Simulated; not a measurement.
```
Cd Te
1.0
     0.00000   -5.92914    0.00000
     5.92894    0.00000    0.00000
     0.00000    0.98819   11.87755
Cd Te
8 8
Direct
  0.18784 0.50000 0.12500
  0.68784 0.00000 0.12500
  0.27117 0.50000 0.62500
  0.77117 0.00000 0.62500
  0.81216 0.50000 0.87500
  0.31216 0.00000 0.87500
  0.72883 0.50000 0.37500
  0.22883 0.00000 0.37500
  0.68774 0.50000 0.12500
  0.18774 0.00000 0.12500
  0.77107 0.50000 0.62500
  0.27107 0.00000 0.62500
  0.31226 0.50000 0.87500
  0.81226 0.00000 0.87500
  0.22893 0.50000 0.37500
  0.72893 0.00000 0.37500
```

Space group C2/m; a point of a scan over the structure, not its minimum; a cell that goes back to a database of computed crystals (as listed there, or changed since), not necessarily the ambient phase; not relaxed (largest force 0.3 eV/Å); PAW files of the earlier set (soft_1).

Theory: DFT LDA, scalar-relativistic, plane waves, PAW.

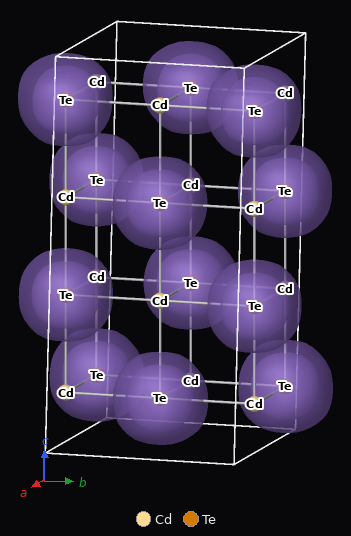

CdTe. Isosurface of the electron localisation function at 0.55 (purple), seen slightly off an axis. Core shells and regions of very low density are left out. Sticks mark near contacts.

Core electrons are frozen (PAW), and the valence fields are smoothed inside the atomic spheres.

Where are the electrons localised?

The surface consists of eight regions wrapped around Te (the valence shell of each), counted in one cell of 16 atoms. Regions shared between cells count once. Along the contacts the grid gives the following. Cd–Te (2.96 Å): the ELF is about 0.40 at the midpoint and 0.20 at its lowest between the atoms. Cd–Te (3.13 Å): the ELF peaks at about 0.65 in the valence shell of Te, 1.3 Å from its nucleus, and drops to about 0.15 between the two atoms.

The LDA single point behind this (8 atoms in its input) took 18 s of wall time on 4 threads of AMD EPYC 9B45 (Zen 5), with a peak memory of 2 GiB. The command was `dft run input.yaml --threads 4 --pin off --max-ram 8192MiB --backend cpu --events-out ev --progress --plain --runs-dir out`. The host was shared with other jobs. The program was a development build.
